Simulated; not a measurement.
## Geometry relaxation, with input and output: C (part 3 of 3)

C (slab, 16 atoms in the cell); DFT PBE, scalar-relativistic, plane waves, PAW, no spin polarisation; cutoff 600 eV, 12×12×1 k-mesh, Gaussian smearing of 0.1 eV. The structure derives from an entry of the Crystallography Open Database. The input holds or restrains some coordinates. It belongs to a series of runs on one base structure; here: clean surface, atoms relaxed.

Geometry of the input (Å; fractional positions):
```
2.5221  0.0000  0.0000
-1.2610  2.1842  0.0000
0.0000  0.0000  31.9297
C  0.3333  0.6667  0.2662
C  0.0000  0.0000  0.2823
C  0.0000  0.0000  0.3307
C  0.6667  0.3333  0.3468
C  0.6667  0.3333  0.3952
C  0.0000  0.0000  0.4113
C  0.0000  0.0000  0.4597
C  0.3333  0.6667  0.4758
C  0.3333  0.6667  0.5242
C  0.0000  0.0000  0.5403
C  0.0000  0.0000  0.5887
C  0.6667  0.3333  0.6048
C  0.6667  0.3333  0.6532
C  0.0000  0.0000  0.6693
C  0.0000  0.0000  0.7177
C  0.3333  0.6667  0.7338
```

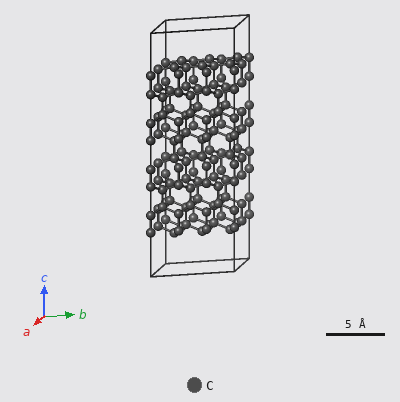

The geometry at step 5 of the log (ball-and-stick view of the 2 × 3 repeat of the cell, with the vacuum cut short, seen slightly off an axis).

Trajectory as extended XYZ, continued:
```
16
Lattice="2.5221 0.0000 0.0000 -1.2610 2.1842 0.0000 0.0000 0.0000 31.9297" Properties=species:S:1:pos:R:3:forces:R:3 step=5 energy=-4008.40885
C     0.0000    1.4561    8.5000    0.0000   0.0000   3.9665
C     0.0000    0.0000    9.0148    0.0000   0.0000  -4.5490
C     0.0000    0.0000   10.5593    0.0000   0.0000   0.4699
C     1.2610    0.7281   11.0741    0.0000   0.0000  -0.6532
C     1.2610    0.7281   12.6186    0.0000   0.0000   0.4413
C     0.0000    0.0000   13.1334    0.0000   0.0000   0.2671
C     0.0000    0.0000   14.6778    0.0000   0.0000  -0.0898
C     0.0000    1.4561   15.1926    0.0000   0.0000   0.1474
C     0.0000    1.4561   16.7639    0.0000   0.0000  -0.0046
C     0.0000    0.0000   17.2823    0.0000   0.0000   0.0001
C     0.0000    0.0000   18.8291    0.0000   0.0000   0.0025
C     1.2610    0.7281   19.3443    0.0000   0.0000  -0.0011
C     1.2610    0.7281   20.9327    0.0000   0.0000   0.0027
C     0.0000    0.0000   21.4218    0.0000   0.0000   0.0042
C     0.0000    0.0000   23.1107    0.0000   0.0000  -0.0023
C     0.0000    1.4561   23.3767    0.0000   0.0000  -0.0017
```

Summary:

```tsv
quantity	value
outcome	converged under the restraints of the input
electrons treated	64
free energy	−4008.4088 eV
work function, top face	4.71 eV
work function, bottom face	5.65 eV
Fermi energy	4.964 eV
gap on the k-point mesh	none (metallic)
final volume	175.89 Å³
work function (upper face)	4.71 eV
largest force (length of the vector) at the end, held atoms and coordinates included	4.549 eV/Å
hardware	2 threads of AMD EPYC (Zen 4), 32 GiB of memory available, shared host
wall time	49 s (CPU time 98 s)
peak memory	0.68 GiB
```
